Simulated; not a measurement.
# Calculations on CsSnBr3

**1. Relaxation**

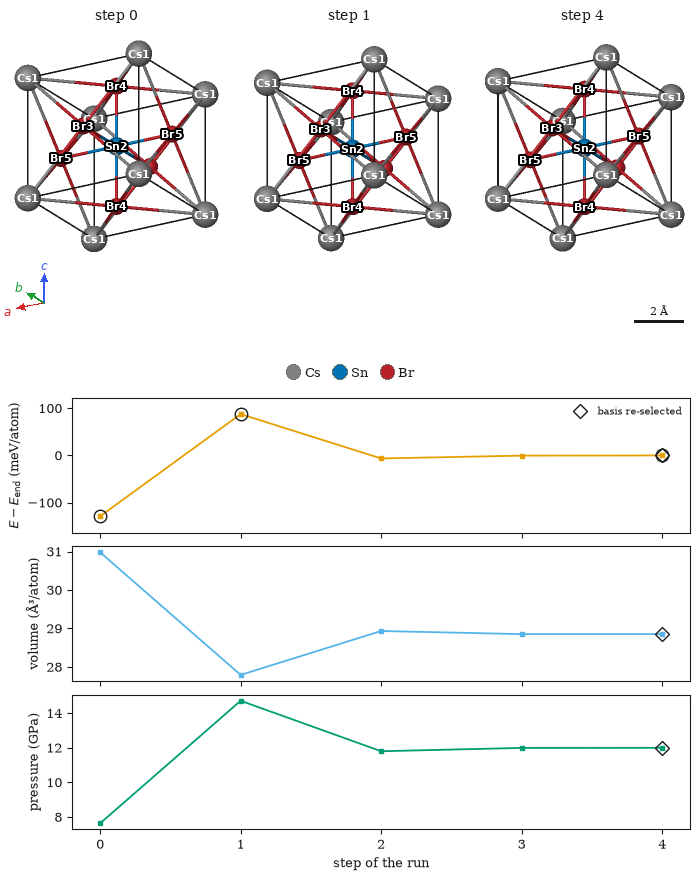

Frames of a relaxation of solid CsSnBr3 (set up in Pm-3m), marked on the history of the run. The picture is a ball-and-stick view of the cell of the calculation, seen from a free direction.

Case: relaxed at 12 GPa.

Method: DFT PBEsol, scalar-relativistic, plane waves, PAW. Set-up: plane-wave cutoff 420 eV; k-point mesh 8 × 8 × 8; occupations gaussian; smearing width 0.1 eV; target pressure 12 GPa; no spin polarisation; cell and atoms relaxed; force threshold 0.008 eV/Å; at most 50 steps.

Question: Describe the path.

Answer: The energy rises by 129 meV per atom in 3 accepted moves (4 points after the start). With the target pressure of 12 GPa, the enthalpy E + pV changes by −30.5 meV per atom. All forces vanish by symmetry, so only the cell relaxes. The pressure goes from 7.63 to 12.00 GPa. At 1 point the geometry stayed and the basis and grid were re-selected for the new cell (energy shift of 0.4 meV per atom at most each time). No atom moves by more than 0.005 Å relative to the cell. Cell: a = b = c 5.371 → 5.245 Å (−2.3 %). Volume −6.9 %. Among the contacts that change: Cs1–Br3 3.798 → 3.709 Å, Sn2–Br3 2.685 → 2.622 Å. The space group stays Pm-3m (No. 221). Energy changes below include the shifts from bases selected anew. From step 0 to 1: volume −10.3 %, energy +216 meV per atom. From step 1 to 4: volume +3.8 %, energy −87.6 meV per atom.

**2. Relaxation**

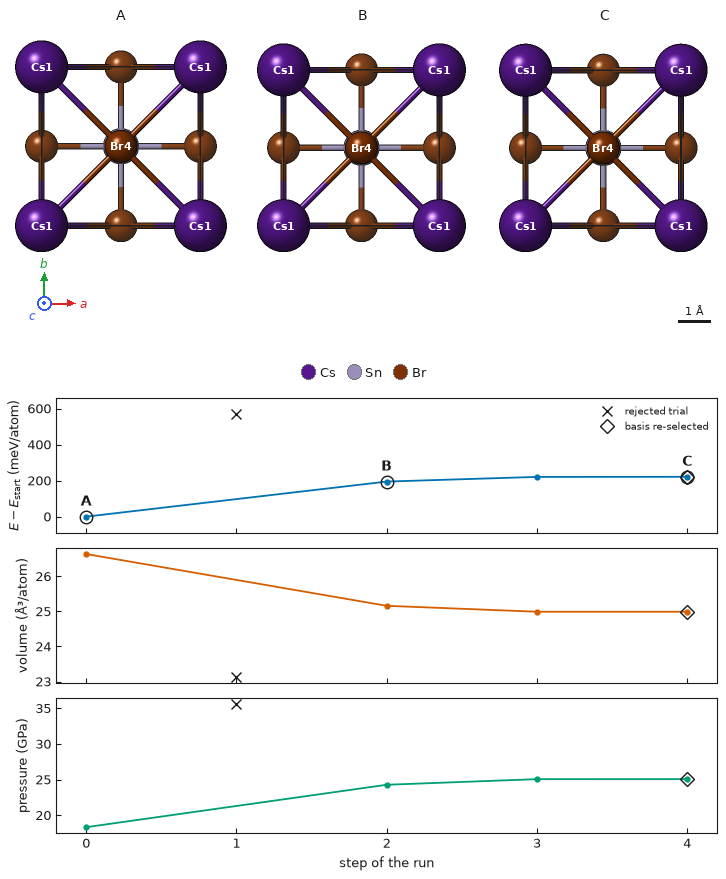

Frames of a relaxation of a crystal of CsSnBr3 (set up in Pm-3m), marked on the history of the run. A ball-and-stick model of the cell of the calculation, seen along the c axis.

Case: relaxed at 25 GPa.

All numbers below come from DFT PBEsol, scalar-relativistic, plane waves, PAW.

Input file:
```yaml
crystal:
  lattice:
    - [5.1067177113, 0.0, 0.0]
    - [0.0, 5.1067177113, 0.0]
    - [0.0, 0.0, 5.1067177113]
  atoms:
    - { symbol: Cs, position: [0.0, 0.0, 0.0] }
    - { symbol: Sn, position: [0.5, 0.5, 0.5] }
    - { symbol: Br, position: [0.5, 0.0, 0.5] }
    - { symbol: Br, position: [0.5, 0.5, 0.0] }
    - { symbol: Br, position: [0.0, 0.5, 0.5] }
basis:
  ecutwfc: 420
kpoints:
  mp_grid: { grid: [8, 8, 8] }
hamiltonian:
  xc: pbesol
scf:
  occupations: { method: gaussian, width: 0.1 }
output:
  forces: true
  stress: true
  eigenvalues: true
relax:
  adjacent_minimum: "off"
  f_tol: 0.008
  max_steps: 50
  cell: { stress_tol: 0.08, p_target: 25.0 }
```

Run as
```bash
dft run input.yaml --threads 1 --pin off --max-ram 2560MiB --backend cpu --events-out ev --progress --plain --runs-dir out
```

What happens along the run?

Answer. No atom moves by more than 0.005 Å relative to the cell. Cell: a = b = c 5.107 → 4.999 Å (−2.1 %). Volume −6.2 %. Among the contacts that change: Cs1–Br3 3.611 → 3.535 Å, Sn2–Br3 2.553 → 2.500 Å. The space group stays Pm-3m (No. 221). The energy rises by 221 meV per atom in 2 accepted moves (4 points after the start). With the target pressure of 25 GPa, the enthalpy E + pV changes by −35.6 meV per atom. All forces vanish by symmetry, so only the cell relaxes. Pressure: 18.33 GPa at the start and 25.06 GPa at the end. The line search rejected the trial step at point 1 of the run, counted from 0. The SCF was repeated once at an unchanged geometry on a basis and grid sized afresh for the cell, which shifted the energy by 0.4 meV per atom at most. From step 0 to 2: volume −5.5 %, energy +195 meV per atom. From step 2 to 4: volume −0.7 %, energy +26.4 meV per atom.

```
step  E − E(0), meV/atom  pressure, GPa  volume, Å³/atom                      note
   0                0.00          18.33           26.635                          
   1              568.77          35.57           23.129                  rejected
   2              194.57          24.27           25.159                          
   3              220.52          25.06           24.991                          
   4              220.96          25.06           24.991  same geometry, new basis
```

**3. A change**

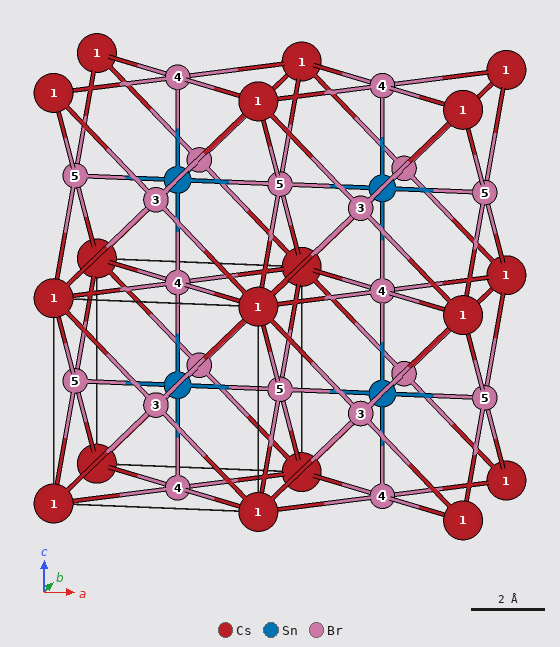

Reference structure: a crystal of CsSnBr$_{3}$ (set up in Pm-3m). The picture is a ball-and-stick view of the cell of the calculation, repeated 2 × 1 × 2 with one cell outlined, seen slightly off an axis.

Level of theory: DFT PBEsol, scalar-relativistic, plane waves, PAW. (plane-wave cutoff 420 eV; occupations gaussian; no spin polarisation) The k-mesh is chosen for each cell (6×6×6, 8×8×8). Smearing widths differ between the runs.

The variant: The crystal is put under a hydrostatic pressure of 90 GPa. Cell and atoms are relaxed at that pressure.

Question: Predict the response.

Answer: Energy change: +2847 meV per atom. (The two runs use different k-meshes.) Pressure: 0.0 GPa before, 90.0 GPa after. The drawn cell changes as follows: a = b = c 5.763 → 4.499 Å (−21.9 %); the volume changes by −52.4 %. No atom moves by more than 0.005 Å relative to the cell. Some distances before and after: Br–Cs 4.075 → 3.181 Å, Br–Sn 2.881 → 2.249 Å. The space group stays Pm-3m (No. 221).

The changed structure in the same view:

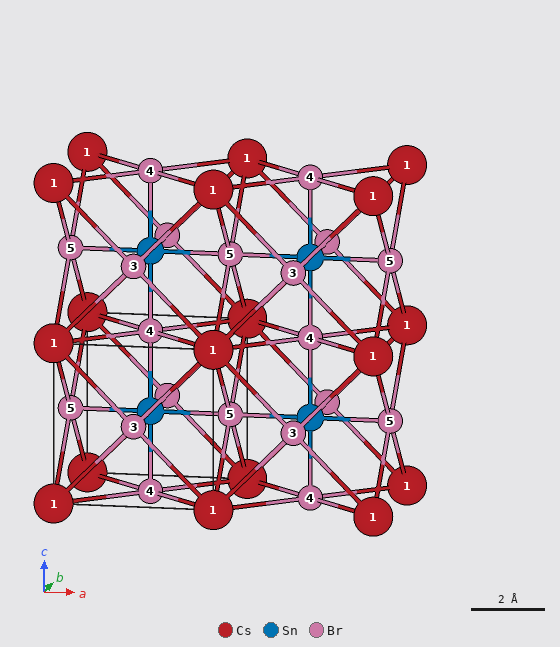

**4. Series**

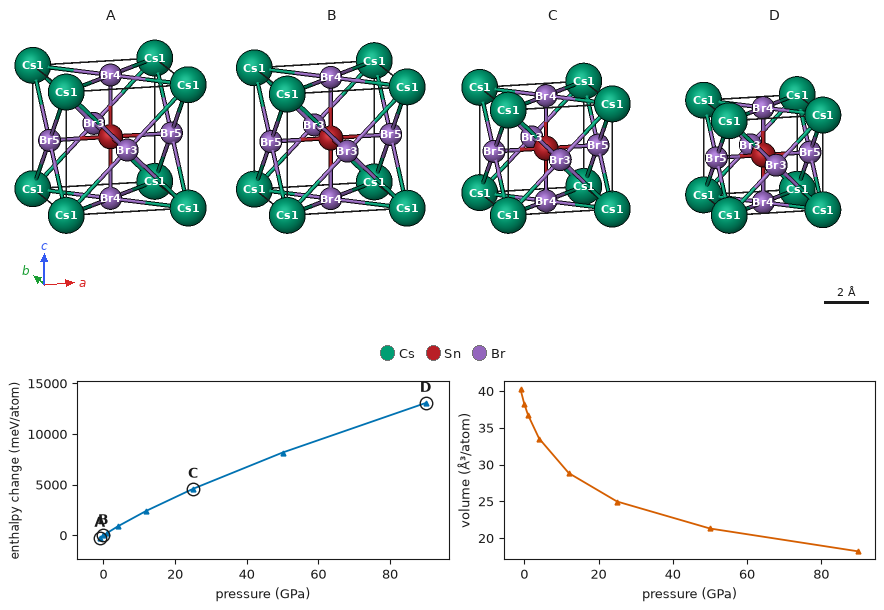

Members of a series of calculations on crystalline CsSnBr$_{3}$ (set up in Pm-3m), marked on the first curve. A ball-and-stick model of the cell of the calculation, seen slightly off an axis.

Theory: DFT PBEsol, scalar-relativistic, plane waves, PAW. (plane-wave cutoff 420 eV; occupations gaussian; no spin polarisation) The k-mesh is chosen for each cell (6×6×6, 8×8×8). Smearing widths differ between the runs.

How does the crystal respond to pressure?

Answer. The structure is relaxed at several pressures. A (pressure −1.0 GPa): enthalpy change −245 meV/atom, volume 40.23 Å³ per atom. B (pressure 0.0 GPa): enthalpy change 0.0 meV/atom, volume 38.28 Å³ per atom. C (pressure 25.0 GPa): enthalpy change 4597 meV/atom, volume 24.99 Å³ per atom. D (pressure 90.0 GPa): enthalpy change 13075 meV/atom, volume 18.21 Å³ per atom. The rest compares A with D. The drawn cell changes as follows: a = b = c 5.859 → 4.499 Å (−23.2 %); the volume changes by −54.7 %. Some distances before and after: Br–Cs 4.143 → 3.181 Å, Br–Sn 2.930 → 2.249 Å.

Cost: 8 of the runs behind this (inputs of 5 atoms) took 23 to 68 s of wall time each (median 49 s), on one thread of Intel Xeon Platinum 8259CL (Skylake/Cascade Lake) or Intel Xeon Platinum 8488C (Sapphire Rapids). Among them: PBEsol cell relaxation, 34 s. The hosts were shared with other jobs. The program was a development build.
